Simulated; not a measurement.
# What a change does: single-point calculation on ZnSe

System: ZnSe (2 atoms in the cell).
Method of run A: DFT LDA, scalar-relativistic, plane waves, PAW, no spin polarisation.

The structure derives from an entry of the Crystallography Open Database. Text and figures count atoms from 1; the logs count them from 0 in places.

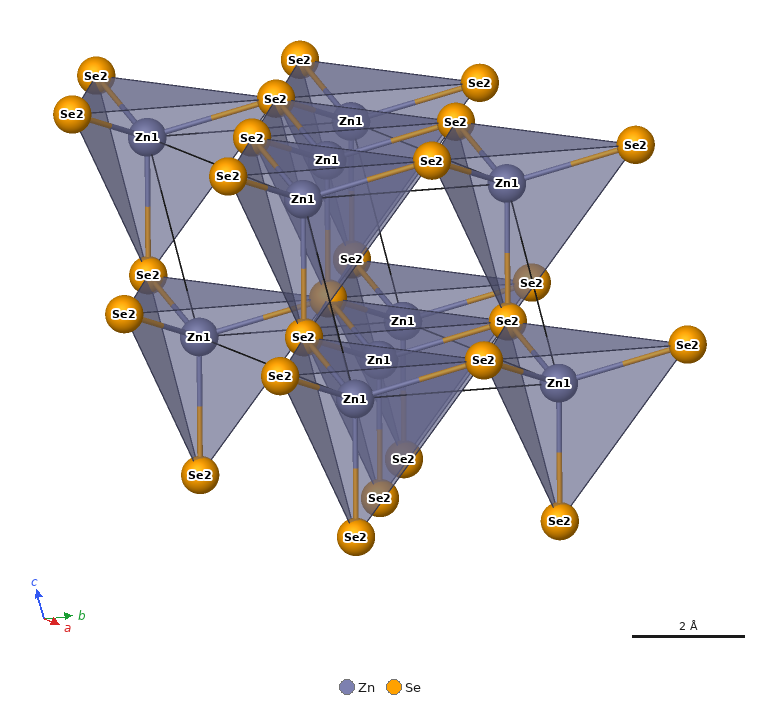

Fig. 1: The structure (polyhedral view of the cell 2 times as large as that of the calculation, set on its symmetry axes, seen slightly off an axis; polyhedra are completed across the faces of the cell; atoms are numbered from 1 in the order of the input).

**The input, run A**
```yaml
crystal:
  lattice:
    - [0.0, 2.8338, 2.8338]
    - [2.8338, 0.0, 2.8338]
    - [2.8338, 2.8338, 0.0]
  atoms:
    - { symbol: Zn, position: [0.0, 0.0, 0.0] }
    - { symbol: Se, position: [0.7312855499, 0.75, 0.75] }
basis:
  ecutwfc: 420
kpoints:
  mp_grid: { grid: [8, 8, 8] }
hamiltonian:
  xc: lda
scf:
  occupations: { method: gaussian, width: 0.05 }
output:
  forces: true
  stress: true
  eigenvalues: true
```

Launched with:
```bash
dft run input.yaml --threads 1 --pin off --max-ram 2560MiB --backend cpu --events-out ev --progress --plain --runs-dir out
```

Hardware: 1 thread of Arm Neoverse V2, 112 GiB of memory available, shared host.

**Output, shortened to warnings, some set-up lines, iterations and results (run A)**
```
Basis set: ecut = 420 eV, 893 PW (Γ)
Symmetry: 2 space group operations
k-points: 150 of 512 (time reversal used)
Initial density: superposition of atomic densities (neutral atoms: chi_scale 0, normalization atom), corrected by the library's trained network
[...]
SCF iter   1: F=—  HF=-8630.811824 eV  |F-HF|=—  |Δ(HF+E_count)|=         —  Δρ=5.34e-3  dr2=7.92e-3  ethr=1.77e-3  ⟨swp⟩=5.7  Hψ=13632  notcnv=0
SCF iter   2: F=—  HF=-8630.809414 eV  |F-HF|=—  |Δ(HF+E_count)|=   2.41e-3  Δρ=2.04e-3  dr2=8.91e-4  ethr=2.83e-5  ⟨swp⟩=2.0  Hψ=5687  notcnv=0
SCF iter   3: F=—  HF=-8630.809318 eV  |F-HF|=—  |Δ(HF+E_count)|=   9.68e-5  Δρ=1.35e-3  dr2=3.67e-4  ethr=3.18e-6  ⟨swp⟩=2.0  Hψ=3866  notcnv=0
SCF iter   4: F=—  HF=-8630.809232 eV  |F-HF|=—  |Δ(HF+E_count)|=   8.56e-5  Δρ=2.83e-4  dr2=3.47e-5  ethr=1.31e-6  ⟨swp⟩=2.0  Hψ=3899  notcnv=0
SCF iter   5: F=—  HF=-8630.809215 eV  |F-HF|=—  |Δ(HF+E_count)|=   1.71e-5  Δρ=2.01e-5  dr2=2.08e-7  ethr=1.24e-7  ⟨swp⟩=2.0  Hψ=3899  notcnv=0
SCF iter   6: F=-8630.809215 eV  HF=-8630.809215 eV  |F-HF|=5.25e-9  |Δ(HF+E_count)|=   5.57e-8  Δρ=4.23e-6  dr2=4.82e-9  ethr=3.57e-10  ⟨swp⟩=5.3  Hψ=12271  notcnv=0
SCF 1 converged in 6 iterations: F = -8630.809215 eV  dr2 = 4.82e-9
SCF converged after 6 iterations
Free energy (F): -8630.809215 eV
Harris-Foulkes:  -8630.809215 eV  (|F-HF|=5.25e-9)
Internal energy: -8630.809215 eV  (E = F + TS)
E sigma→0 (E₀):  -8630.809215 eV
Fermi energy:    7.010934 eV
--- Per-component energies (eV) ---
  E_band       = -394.234018
  E_kinetic    = 250.815868
  E_local      = -4405.014485  (includes V_loc(G=0)·N_el)
  E_nonlocal   = 27.790622
  E_hartree    = 2034.519115
  E_xc         = -238.940470
  E_vxc        = -151.820663  (∫ρ·V_xc dr)
  E_paw        = -3583.526618  (= ΣΔE_a)
  E_vpaw       = -185.046292  (= ΣTr[D̂ρ^β])
  E_aug_tail   = -0.000918  (compensation charges beyond the density's cutoff)
  E_ewald      = -2720.226832
  E_core_change = 3.774504  (= ΣΔE_core)
  E_smearing   = -0.000000  (= −TS)
  E_closure    = -0.000000  (closes the sum)
  Σ components = -8630.809215   (vs F -8630.809215, Δ=0.00e0)
--- Forces (eV/Å), atoms counted from 1 ---
  atom   1  Zn     0.05336694    -0.27731422    -0.27731422
  atom   2  Se    -0.05336405     0.27730863     0.27730863
  max |Σ_I F_I| component: 5.59e-6 eV/Å
--- Stress (GPa, compression-positive) ---
       -3.204496      -0.830178      -0.830178
       -0.830178      -3.267685       0.181983
       -0.830178       0.181983      -3.267685
  P = ⅓ Tr σ = -3.2466 GPa (-32.466 kbar)
```

The input of run B differs as follows (lines with − go, lines with + come):
```diff
+  dispersion: d4
+  algorithm: direct_min
```

What does this change do to the results?

The total energies belong to different models, so their difference says nothing on which is more stable or more accurate. The pressure goes from −3.25 to −5.64 GPa. The dispersion correction adds attraction between all atoms, which pulls the cell inwards and lowers the pressure. On the same kind of shared host run B took about 2 times as long.

**Output, shortened to warnings, some set-up lines, iterations and results (run B)**
```
Warning: the engine holds no damping parameters fitted to this dispersion correction and functional, so the run takes those fitted to pbe (hamiltonian.dispersion, under Limitations)
Basis set: ecut = 420 eV, 893 PW (Γ)
Symmetry: 2 space group operations
k-points: 150 of 512 (time reversal used)
Initial density: superposition of atomic densities (neutral atoms: chi_scale 0, normalization atom), corrected by the library's trained network
[...]
SCF iter   1: F=—  HF=-8631.445490 eV  |F-HF|=—  |Δ(HF+E_count)|=         —  Δρ=5.39e-3  dr2=8.20e-3  ethr=1.77e-3  ⟨swp⟩=7.8  Hψ=11878  notcnv=0
SCF iter   2: F=—  HF=-8631.444805 eV  |F-HF|=—  |Δ(HF+E_count)|=   6.85e-4  Δρ=2.60e-3  dr2=1.63e-3  ethr=2.93e-5  ⟨swp⟩=4.1  Hψ=8437  notcnv=0  defer=2
SCF iter   3: F=—  HF=-8631.443327 eV  |F-HF|=—  |Δ(HF+E_count)|=   1.48e-3  Δρ=2.45e-4  dr2=3.93e-5  ethr=1.23e-7  ⟨swp⟩=4.0  Hψ=12623  notcnv=0
SCF iter   4: F=—  HF=-8631.443292 eV  |F-HF|=—  |Δ(HF+E_count)|=   3.50e-5  Δρ=5.50e-5  dr2=1.03e-6  ethr=1.23e-7  ⟨swp⟩=2.0  Hψ=4801  notcnv=0
SCF iter   5: F=-8631.443291 eV  HF=-8631.443291 eV  |F-HF|=2.73e-8  |Δ(HF+E_count)|=   6.60e-7  Δρ=1.21e-5  dr2=3.17e-8  ethr=3.69e-9  ⟨swp⟩=3.4  Hψ=5753  notcnv=0
SCF 1 converged in 5 iterations: F = -8631.443291 eV  dr2 = 3.17e-8
  Residual-converged pass: ⟨swp⟩=4.0  Hψ=7574  notcnv=0  max |occ|·‖R‖ = 6.6e-6 eV (tolerance 6.7e-6 eV)  dr2=2.81e-8  dr2_onsite=2.25e-8  max |Δocc| = 1.7e-44
SCF converged after 5 iterations
Stability not checked: this state was not tested for a lower state beside it, because a direct minimisation reached the state, and no test of it is asked (direct_minimisation; see scf.lower_state_search)
Free energy (F): -8631.443291 eV
Harris-Foulkes:  -8631.443291 eV  (|F-HF|=2.73e-8)
Internal energy: -8631.443291 eV  (E = F + TS)
E sigma→0 (E₀):  -8631.443291 eV
Fermi energy:    7.010870 eV
--- Per-component energies (eV) ---
  E_band       = -394.237669
  E_kinetic    = 250.815852
  E_local      = -4405.020182  (includes V_loc(G=0)·N_el)
  E_nonlocal   = 27.792889
  E_hartree    = 2034.523755
  E_xc         = -238.940401
  E_vxc        = -151.820565  (∫ρ·V_xc dr)
  E_paw        = -3583.527881  (= ΣΔE_a)
  E_vpaw       = -185.042372  (= ΣTr[D̂ρ^β])
  E_aug_tail   = -0.000918  (compensation charges beyond the density's cutoff)
  E_ewald      = -2720.226832
  E_disp       = -0.634076  (pairwise vdW)
  E_core_change = 3.774504  (= ΣΔE_core)
  E_smearing   = -0.000000  (= −TS)
  E_closure    = -0.000000  (closes the sum)
  Σ components = -8631.443291   (vs F -8631.443291, Δ=0.00e0)
--- Forces (eV/Å), atoms counted from 1 ---
  atom   1  Zn     0.05333693    -0.27617340    -0.27617340
  atom   2  Se    -0.05333859     0.27616663     0.27616663
  max |Σ_I F_I| component: 6.77e-6 eV/Å
--- Stress (GPa, compression-positive) ---
       -5.595742      -0.833748      -0.833748
       -0.833748      -5.658488       0.182229
       -0.833748       0.182229      -5.658488
  P = ⅓ Tr σ = -5.6376 GPa (-56.376 kbar)
```

**The two runs side by side**

| quantity | run A | run B |
| --- | --- | --- |
| outcome | converged | converged |
| free energy per atom (eV) | −4315.4046 | −4315.7216 |
| gap on the mesh (eV) | 0.96 | 0.96 |
| pressure (GPa) | −3.25 | −5.64 |
| largest force (eV/Å) | 0.396 | 0.394 |
| SCF iterations | 6 | – |
| irreducible k-points | 150 | 150 |
| plane waves at Γ | 893 | 893 |
| wall time (shared host) | 10 s | 21 s |

For run B: Warnings: the dispersion correction has no parameters fitted for this combination and takes those fitted for PBE. The cell is under a tension of 5.6 GPa at this level, so it is not at its equilibrium volume.
